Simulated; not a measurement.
**Energy of Mo3Si along a strain of the cell**

System: Mo3Si (P4₂/mmc, 8 atoms in the cell).
Method: DFT PBEsol, scalar-relativistic, plane waves, PAW, no spin polarisation.

The 7 runs differ only in the geometry, by a strain of the cell at fixed fractional positions. Against run 4, the strain is εxx = η and εyy = η. The structure derives from an entry of the Crystallography Open Database.

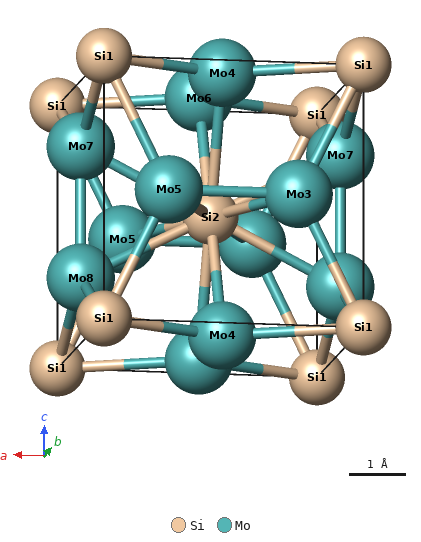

Figure 1. The structure of run 4 (ball-and-stick view of the cell of the calculation, seen at an oblique angle; atoms are numbered from 1 in the order of the input). An atom can appear more than once, as a periodic image.

### Input of run 4
```yaml
crystal:
  lattice:
    - [4.7886613896, 0.0, 0.0]
    - [0.0, 4.7886613896, 0.0]
    - [0.0, 0.0, 4.8615851671]
  atoms:
    - { symbol: Si, position: [0.0, 0.0, 0.0] }
    - { symbol: Si, position: [0.5, 0.5, 0.5] }
    - { symbol: Mo, position: [0.25, 0.0, 0.5] }
    - { symbol: Mo, position: [0.5, 0.75, 0.0] }
    - { symbol: Mo, position: [0.75, 0.0, 0.5] }
    - { symbol: Mo, position: [0.5, 0.25, 0.0] }
    - { symbol: Mo, position: [0.0, 0.5, 0.75] }
    - { symbol: Mo, position: [0.0, 0.5, 0.25] }
basis:
  ecutwfc: 420
kpoints:
  mp_grid: { grid: [8, 8, 8] }
hamiltonian:
  xc: pbesol
scf:
  occupations: { method: gaussian, width: 0.15 }
output:
  forces: true
  stress: true
  eigenvalues: true
```

Command:
```bash
dft run input.yaml --threads 2 --pin off --max-ram 5120MiB --backend cpu --events-out ev --progress --plain --runs-dir out
```

Lattice vectors (Å) and fractional positions of run 4:
```
   4.788661    0.000000    0.000000
   0.000000    4.788661    0.000000
   0.000000    0.000000    4.861585
Si  0.000000  0.000000  0.000000
Si  0.500000  0.500000  0.500000
Mo  0.250000  0.000000  0.500000
Mo  0.500000  0.750000  0.000000
Mo  0.750000  0.000000  0.500000
Mo  0.500000  0.250000  0.000000
Mo  0.000000  0.500000  0.750000
Mo  0.000000  0.500000  0.250000
```

Run 2 differs from it as follows:
```diff
-    - [4.7886613896, 0.0, 0.0]
-    - [0.0, 4.7886613896, 0.0]
+    - [4.6428138346, 0.0, 0.0]
+    - [0.0, 4.6428138346, 0.0]
```

### Results, with one run withheld

| run | strain parameter η (%) | free energy per atom, from the lowest run given (meV) | pressure (GPa) |
| --- | --- | --- | --- |
| 1 | −4.5685 | 241.66 | 44.41 |
| 2 | −3.0457 | ? | ? |
| 3 | −1.5228 | 45.52 | 18.91 |
| 4 | 0.0000 | 1.36 | 8.74 |
| 5 | 3.0457 | 0.00 | −7.39 |
| 6 | 6.0914 | 90.90 | −18.95 |
| 7 | 7.6142 | 163.43 | −23.38 |

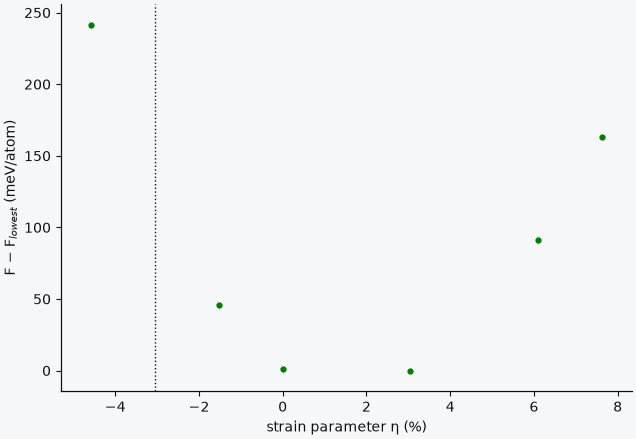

Figure 2. Free energy per atom of the runs given; the dotted line marks run 2.

Estimate the energy of run 2 from the others.

A cubic polynomial in the coordinate, fitted to the 6 runs given, misses them by at most 0.51 meV per atom. With x = η − 1.7767, it reads F = −12.706 + 2.8278 x + 5.6756 x² − 0.17109 x³ (meV per atom). At run 2 it gives 124.83 meV per atom, and the run itself gives 124.11. The fit has its minimum at η = 1.5303 %. The fit misses that run by 0.72 meV per atom.

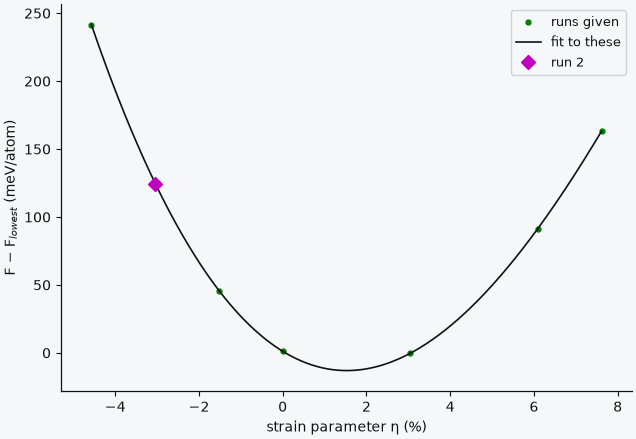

Figure 3. The fit and the withheld run.

### Output, shortened to warnings, some set-up lines, iterations and results (run 2)
```
Basis set: ecut = 420 eV, 2041 PW (Γ), exchange–correlation on 64×64×72 points (8 copies of the dense FFT grid, shifted against one another)
Symmetry: 16 space group operations
k-points: 75 of 512
Initial density: superposition of atomic densities (neutral atoms: chi_scale 0, normalization atom), corrected by the library's trained network
[...]
SCF iter   1: F=—  HF=-30629.692925 eV  |F-HF|=—  |Δ(HF+E_count)|=         —  Δρ=5.86e-3  dr2=1.99e-2  ethr=1.77e-3  ⟨swp⟩=5.3  Hψ=14741  notcnv=0
SCF iter   2: F=—  HF=-30629.690687 eV  |F-HF|=—  |Δ(HF+E_count)|=   2.24e-3  Δρ=3.27e-3  dr2=6.13e-3  ethr=2.16e-5  ⟨swp⟩=2.7  Hψ=8056  notcnv=0
SCF iter   3: F=—  HF=-30629.689838 eV  |F-HF|=—  |Δ(HF+E_count)|=   8.49e-4  Δρ=4.00e-4  dr2=1.89e-4  ethr=6.67e-6  ⟨swp⟩=2.6  Hψ=6768  notcnv=0
SCF iter   4: F=—  HF=-30629.689787 eV  |F-HF|=—  |Δ(HF+E_count)|=   5.03e-5  Δρ=5.98e-5  dr2=4.07e-6  ethr=2.05e-7  ⟨swp⟩=2.0  Hψ=5655  notcnv=0
SCF iter   5: F=—  HF=-30629.689877 eV  |F-HF|=—  |Δ(HF+E_count)|=   8.98e-5  Δρ=1.37e-5  dr2=1.16e-7  ethr=4.43e-9  ⟨swp⟩=2.1  Hψ=6339  notcnv=0
SCF iter   6: F=-30629.689877 eV  HF=-30629.689877 eV  |F-HF|=2.56e-9  |Δ(HF+E_count)|=   9.11e-9  Δρ=1.98e-6  dr2=4.41e-9  ethr=1.09e-10  ⟨swp⟩=8.3  Hψ=15279  notcnv=0
SCF 1 converged in 6 iterations: F = -30629.689877 eV  dr2 = 4.41e-9
SCF converged after 6 iterations
Free energy (F): -30629.689877 eV
Harris-Foulkes:  -30629.689877 eV  (|F-HF|=2.56e-9)
Internal energy: -30629.647369 eV  (E = F + TS)
E sigma→0 (E₀):  -30629.668623 eV
Entropy (-TS):   -0.042508 eV (-5.313 meV/atom)
Fermi energy:    22.214667 eV
--- Per-component energies (eV) ---
  E_band       = -130.156800
  E_kinetic    = 2783.362517
  E_local      = -5073.640415  (includes V_loc(G=0)·N_el)
  E_nonlocal   = 927.168817
  E_hartree    = 1804.067980
  E_xc         = -1223.904849
  E_vxc        = -1491.194691  (∫ρ·V_xc dr)
  E_paw        = -19866.911009  (= ΣΔE_a)
  E_vpaw       = -883.990091  (= ΣTr[D̂ρ^β])
  E_aug_tail   = 0.000243  (compensation charges beyond the density's cutoff)
  E_ewald      = -9981.109570
  E_core_change = 1.318917  (= ΣΔE_core)
  E_smearing   = -0.042508  (= −TS)
  E_closure    = 0.000000  (closes the sum)
  Σ components = -30629.689877   (vs F -30629.689877, Δ=0.00e0)
--- Forces (eV/Å), atoms counted from 1 ---
  atom   1  Si    -0.00000000    -0.00000000     0.00000000
  atom   2  Si     0.00000000     0.00000000     0.00000000
  atom   3  Mo     0.02183559     0.00000000     0.00000000
  atom   4  Mo    -0.00000000     0.02183559     0.00000000
  atom   5  Mo    -0.02183559     0.00000000    -0.00000000
  atom   6  Mo     0.00000000    -0.02183559    -0.00000000
  atom   7  Mo     0.00000000     0.00000000    -0.00000000
  atom   8  Mo    -0.00000000     0.00000000     0.00000000
  max |Σ_I F_I| component: 1.73e-18 eV/Å
--- Stress (GPa, compression-positive) ---
       37.873811      -0.000000      -0.000000
       -0.000000      37.873811      -0.000000
       -0.000000      -0.000000      16.434138
  P = ⅓ Tr σ = 30.7273 GPa (307.273 kbar)
```

Time and hardware: 7 timed runs behind this (PBEsol single point; inputs of 8 atoms) took 8.3 to 12 s of wall time each (median 9.8 s), on 2 threads of Intel Xeon Platinum 8488C (Sapphire Rapids). The hosts were shared, so the times are rough. The program was a development build.
